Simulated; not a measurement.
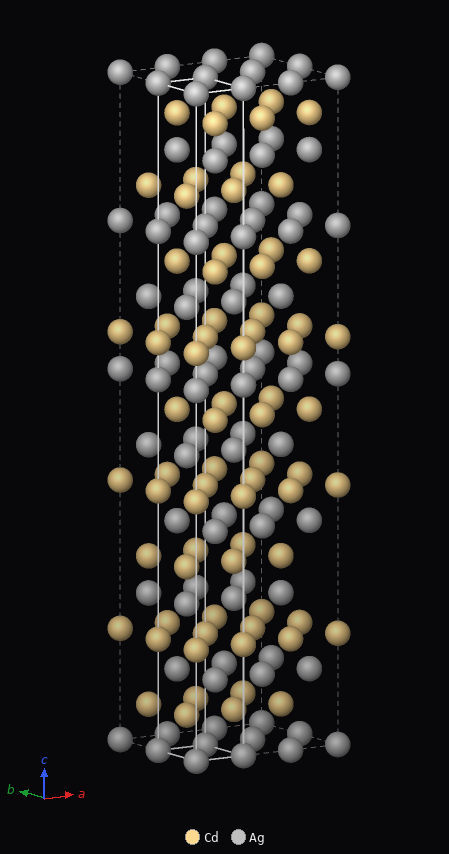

This spheres-only model is shown from a general direction. The conventional unit cell (solid box) is repeated to 3×2×1 cells. Cell: a = 3.062 Å, b = 3.062 Å, c = 43.316 Å, α = 90.00°, β = 90.00°, γ = 120.00°.

Caption:

The stoichiometry is CdAg. The lattice is rhombohedral (trigonal R) and the space group R3m (No. 160). Counting shared atoms by their share gives 9 Cd, 9 Ag, or 18 atoms. Cd takes three kinds of site: 3a with six Cd and six Ag in a cuboctahedral arrangement (about 3.1 Å to Cd, 3.0 Å to Ag); 3a with six Cd and six Ag in a cuboctahedral arrangement (about 3.1 Å to Cd, 3.0 Å to Ag); 3a with six Cd and four Ag (about 3.1 Å to Cd, 2.4 to 3.0 Å to Ag). Ag takes three kinds of site: 3a with six Cd and six Ag in a cuboctahedral arrangement (about 3.0 Å to Cd, 3.1 Å to Ag); 3a with six Cd and six Ag in a cuboctahedral arrangement (about 3.0 Å to Cd, 3.1 Å to Ag); 3a with six Ag and four Cd (about 3.1 Å to Ag, 2.4 to 3.0 Å to Cd).

The model was built from a structure listed in the Materials Project. The cell was then strained or its atoms displaced on purpose. It was the input of a calculation with the program.

At this level of theory the cell isn't at rest (force components up to 2.7 eV/Å), so its distances can differ from those at equilibrium, the more so the softer the solid.

Time and hardware: the PBE single point behind this (6 atoms in its input) took 7.6 min on 2 threads of Arm Neoverse N1, with a peak memory of 2.6 GiB. Command: `dft run input.yaml --threads 2 --pin off --max-ram 5120MiB --backend cpu --events-out ev --progress --plain --runs-dir out`. The host was shared, and the program was a development build.
